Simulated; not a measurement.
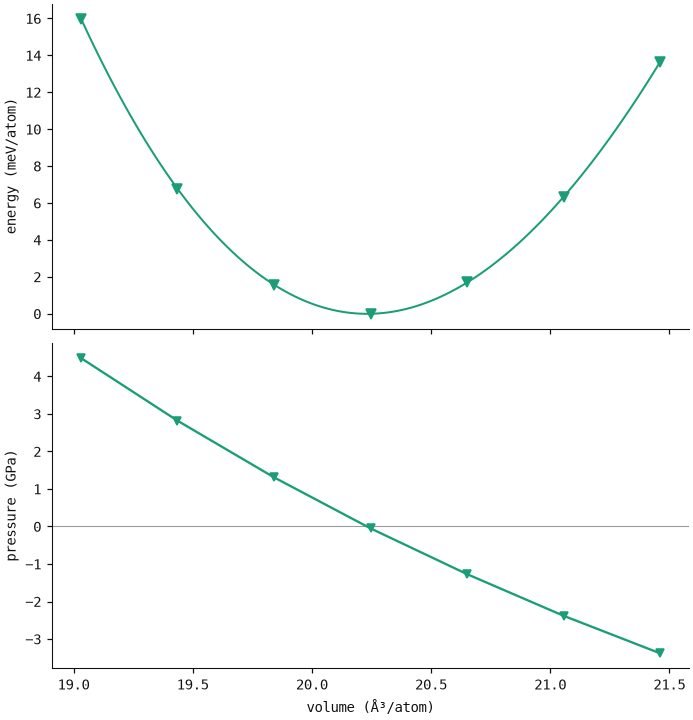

The plot gives the computed energy and pressure against volume for MgSe, space group Fm-3m (No. 225).

Structure:
```
Se Mg
1.0
     0.00000    2.72550    2.72550
     2.72550    0.00000    2.72550
     2.72550    2.72550    0.00000
Se Mg
1 1
Direct
  0.50000 0.50000 0.50000
  0.00000 0.00000 0.00000
```

Calculation: plane-wave DFT, no spin polarisation; energies at scaled volumes of the given cell, shape and fractions fixed, counted from the fit's minimum, third-order Birch-Murnaghan fit. Level: PBEsol.

k mesh 8×8×8; occupations Fermi–Dirac; smearing width 0.05 eV; potentials built-in PAW; wave cutoff 420 eV; density cutoff 1680 eV.

### Give the fitted equation-of-state parameters.

A third-order Birch–Murnaghan fit gives V0 = 20.23 Å³/atom, B0 = 64.8 GPa and B′ = 4.1.

### What does the pressure do across the range?

It falls from 4.49 GPa at volume 19.03 Å³/atom to −3.38 GPa at 21.46 Å³/atom, and changes sign near 20.23 Å³/atom.

Run time: the PBEsol equation of state behind this (2 atoms in its input) took 2.3 s (wall time) on 2 threads of AMD EPYC 9R45 (Zen 5). The host was shared, and the program was a development build.
